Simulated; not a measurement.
Al7As8: several calculations on one system

### Relaxation

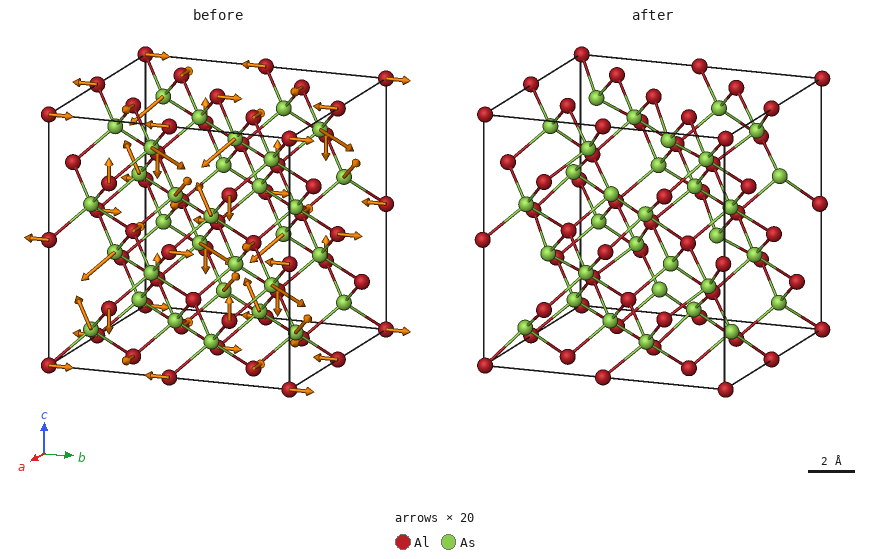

The structure of a defect cell of composition Al$_{7}$As$_{8}$ (cell charge −1) before (left) and after (right) a relaxation, at one scale. The orange arrows give the displacements, magnified 20 times.

Style: ball-and-stick. Shown: the conventional cell (4 times the calculation's cell), slightly off an axis. Lengths and directions refer to the drawn axes.

Case: Al vacancy (site a), charge -1, atoms relaxed at the host's cell.

The calculation used DFT PBE, scalar-relativistic, plane waves, PAW. Set-up: plane-wave cutoff 420 eV; k-point mesh 3 × 3 × 3; occupations gaussian; smearing width 0.01 eV; collinear spin; atoms relaxed in a fixed cell; force threshold 0.025 eV/Å; at most 45 steps.

Summarise the run.

After 2 geometry steps the energy has fallen by 0.148 eV per cell of the calculation. Largest force component: 0.51 eV/Å at the start, 0.0054 eV/Å at the end. The largest moves, 0.10 Å, are those of As atoms. Largest moves by element: As 0.10 Å, Al 0.06 Å. The lattice vectors keep their values. Some distances before and after: Al–As 2.479 → 2.510 Å, Al–As 2.488 → 2.492 Å. Among the angles between lasting bonds that change: As–Al–As 110.2° → 116.8°, Al–As–Al 109.1° → 105.6°, As–Al–As 109.6° → 106.8°. Cost: 63 s on 4 threads of AMD EPYC (Zen 3) (shared host), peak memory 1.1 GiB.

Limits of the set-up: the periodic images lie only 8.1 Å apart, so the values are limited by the cell's size; the cell is charged, on a uniform background, and energies carry no finite-size correction.

### Relaxation

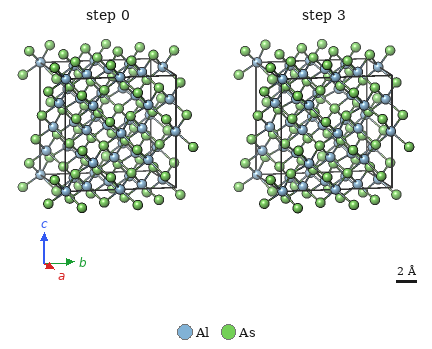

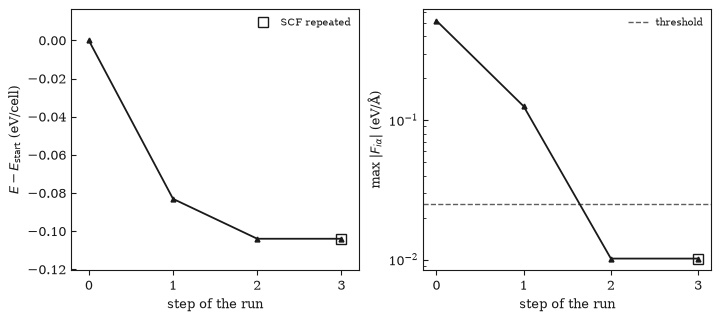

First and last geometry of a relaxation of a defect cell of composition Al₇As₈ (cell charge −2), with the history of the run. The picture is a ball-and-stick view of the conventional cell (4 times the calculation's cell), seen slightly off an axis. Lengths and directions refer to the drawn axes.

Case: Al vacancy (site a), charge -2, atoms relaxed at the host's cell.

The calculation used an electronic-structure code, DFT PBE, scalar-relativistic, plane waves, PAW.

Input file:
```yaml
crystal:
  lattice:
    - [0.0, 5.7279123196, -5.7279123196]
    - [5.7279123196, 5.7279123196, 0.0]
    - [5.7279123196, 0.0, -5.7279123196]
  atoms:
    - { symbol: Al, position: [0.0050165261, 0.4949834739, 0.5050165261] }
    - { symbol: Al, position: [0.4949834739, 0.0050165261, 0.5050165261] }
    - { symbol: Al, position: [0.4949834739, 0.4949834739, 0.5050165261] }
    - { symbol: Al, position: [0.0050165261, 0.0050165261, 0.9949834739] }
    - { symbol: Al, position: [0.0050165261, 0.4949834739, 0.9949834739] }
    - { symbol: Al, position: [0.4949834739, 0.0050165261, 0.9949834739] }
    - { symbol: Al, position: [0.5, 0.5, 1.0] }
    - { symbol: As, position: [0.1190078967, 0.1190078967, 0.1429763099], spin: 0.25 }
    - { symbol: As, position: [0.123042181, 0.6256526063, 0.1256526063] }
    - { symbol: As, position: [0.6256526063, 0.123042181, 0.1256526063] }
    - { symbol: As, position: [0.6256526063, 0.6256526063, 0.1256526063] }
    - { symbol: As, position: [0.1190078967, 0.1190078967, 0.6190078967], spin: 0.25 }
    - { symbol: As, position: [0.1190078967, 0.6429763099, 0.6190078967], spin: 0.25 }
    - { symbol: As, position: [0.6429763099, 0.1190078967, 0.6190078967], spin: 0.25 }
    - { symbol: As, position: [0.6256526063, 0.6256526063, 0.623042181] }
  host:
    lattice:
      - [0.0, 2.8639561598, 2.8639561598]
      - [2.8639561598, 0.0, 2.8639561598]
      - [2.8639561598, 2.8639561598, 0.0]
    atoms:
      - { symbol: Al, position: [0.0, 0.0, 0.0] }
      - { symbol: As, position: [0.75, 0.75, 0.75] }
total_charge: -2
basis:
  ecutwfc: 420
  xc_grid: 2
kpoints:
  mp_grid: { grid: [3, 3, 3], shift: [0.0, 0.0, 0.0] }
hamiltonian:
  xc: pbe
scf:
  occupations: { method: gaussian, width: 0.01 }
output:
  forces: true
  stress: false
  eigenvalues: true
  populations: true
  charged_corrections:
    defect_position: [0.0, 0.0, 0.5]
    epsilon: [[11.5641, 0.0, 0.0], [0.0, 11.5641, 0.0], [0.0, 0.0, 11.5641]]
  write_density: true
  write_potential: true
  elf: true
  volumetric_format: npy
magnetization:
  spin_polarized: true
relax:
  adjacent_minimum: "off"
  f_tol: 0.025
  max_steps: 45
```

Command:
```bash
dft run input.yaml --threads 4 --pin off --max-ram 10240MiB --backend cpu --events-out ev --progress --plain --runs-dir out
```

Q: What do the curves and the structures tell?

A: It converged. The energy falls by 0.104 eV per cell of the calculation in 2 accepted moves (3 points after the start). The largest force component goes from 0.52 to 0.01 eV/Å. 1 step only repeated the SCF at the same geometry. The largest moves, 0.056 Å, are those of Al1, Al2, Al3, Al4, Al5 and Al6. Al4 goes along +b. Largest moves by element: Al 0.056 Å, As 0.051 Å. The cell stays as it was. Some distances before and after: Al1–As15 2.510 → 2.541 Å, Al7–As10 2.493 → 2.502 Å, Al1–As12 2.492 → 2.484 Å. Bond angles that change, for instance: As12–Al2–As14 116.8° → 121.2°, Al4–As8–Al5 105.6° → 103.0°, As10–Al2–As15 106.8° → 104.4°. The run took 74 s on 4 threads of AMD EPYC (Zen 3), with other jobs on the host, peak memory 1.1 GiB.

Limits of the set-up: the periodic images lie only 8.1 Å apart, so the values are limited by the cell's size; the cell is charged, on a uniform background, and energies carry no finite-size correction.

### Defect

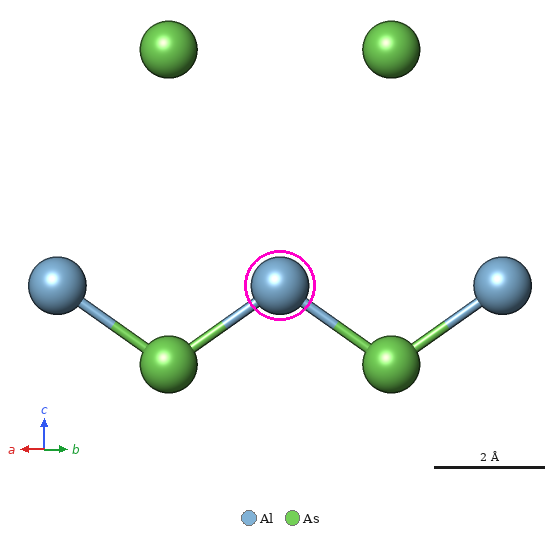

Perfect AlAs. A ball-and-stick model of the atoms within 5.4 Å of one point, in a slice 3.4 Å thick across the line of sight, seen along [110].

The calculation used DFT PBE, scalar-relativistic, plane waves, PAW. (plane-wave cutoff 420 eV; k-point mesh 3 × 3 × 3; occupations gaussian; smearing width 0.01 eV; collinear spin) The cell is small and the k-mesh coarse, so the numbers are rough. A uniform background neutralises the charged cell. The axes drawn are those of the host's conventional cell.

An aluminium atom is taken out (a vacancy) at the ringed place, in charge state −1. The supercell has 16 sites, and the atoms are relaxed at the host's cell.

Predict the relaxed surroundings of the defect.

Around the empty Al site the host had 4 As at 2.48 Å; after relaxation the nearest atoms are 4 As at 2.36 Å. Of the host's atoms, an arsenic atom moves furthest from its site, by 0.12 Å.

The relaxed defect, seen from the same direction:

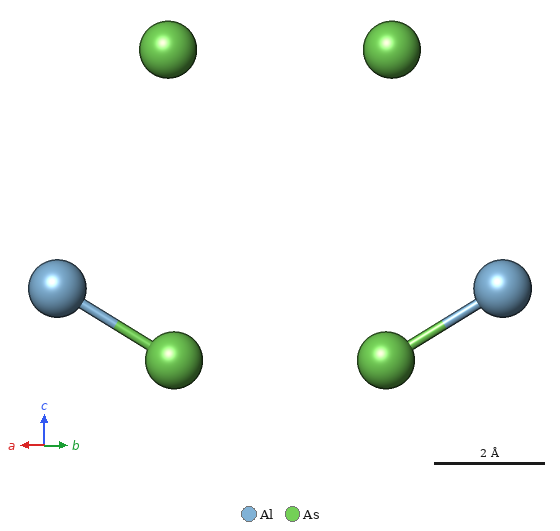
